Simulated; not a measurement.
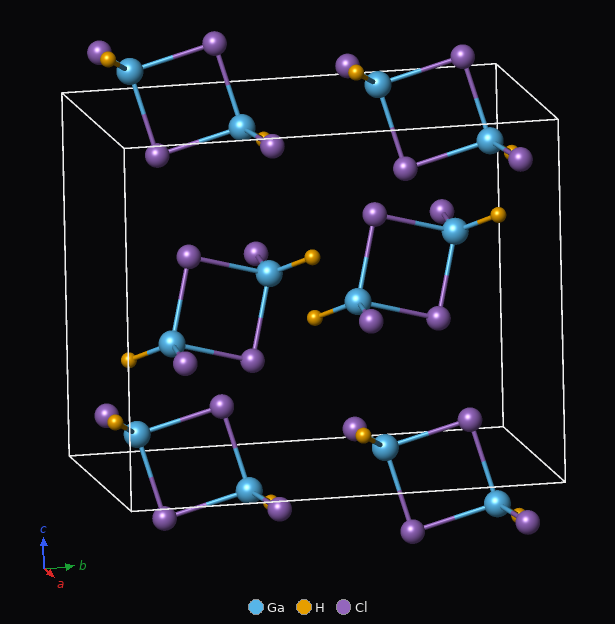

This ball-and-stick model is shown slightly off an axis. The box is the conventional unit cell; atoms on or close to its faces, edges and corners are drawn wherever they repeat. Finite groups of bonded atoms are drawn whole.

GaHCl₂, space group C2/c (No. 15), a = 6.145 Å, b = 11.774 Å, c = 9.645 Å, α = 90.00°, β = 94.29°, γ = 90.00°. It derives from a structure listed in the Materials Project. Earlier steps of the study may have refined or changed the cell and positions. A calculation with the program used it as input.

This one geometry was computed with an electronic-structure code (DFT, plane waves, PAW) at five levels of theory: r2SCAN, PBE0, PBE, PBE with spin-orbit coupling and HSE06.

Which level gives the highest pressure at this volume, and what does that say about its equilibrium volume?

Highest: PBE (2.4 GPa) and PBE with spin-orbit coupling (2.4 GPa), which points to the largest equilibrium volume. Lowest, with the smallest volume: r2SCAN (0.6 GPa). Levels within 0.5 GPa of each other can't be told apart.

How does the band gap change with the level of theory?

PBE with spin-orbit coupling: a gap of 4.74 eV, indirect; PBE: a gap of 4.76 eV, indirect; r2SCAN: a gap of 5.30 eV, indirect; HSE06: a gap of 6.20 eV, indirect; PBE0: a gap of 6.94 eV, indirect.

Collect the results in a table.

| level | cutoff (eV) | k-mesh of the run's cell | gap (eV) | pressure (GPa) |
| --- | --- | --- | --- | --- |
| r2SCAN | 500 | 6×6×4 | 5.30 | 0.6 |
| PBE0 | 420 | 4×4×2 | 6.94 | 1.1 |
| PBE | 420 | 6×6×4 | 4.76 | 2.4 |
| PBE with spin-orbit coupling | 420 | 6×6×4 | 4.74 | 2.4 |
| HSE06 | 420 | 4×4×2 | 6.20 | 1.2 |

Gaps are taken on the k-mesh or band path of each run.

Timing: 5 timed runs behind this (inputs of 16 atoms) took 8.3 s to 2.2 min of wall time each (median 36 s), on one NVIDIA H100 GPU, with 2 threads of AMD EPYC 7R13 (Zen 3). Among them: PBE band structure, 8.3 s; r2SCAN single point, 8.9 s; HSE06 single point, 2 min; PBE0 single point, 2.2 min. This isn't a like-for-like benchmark. The hosts were shared, and the program was a development build.
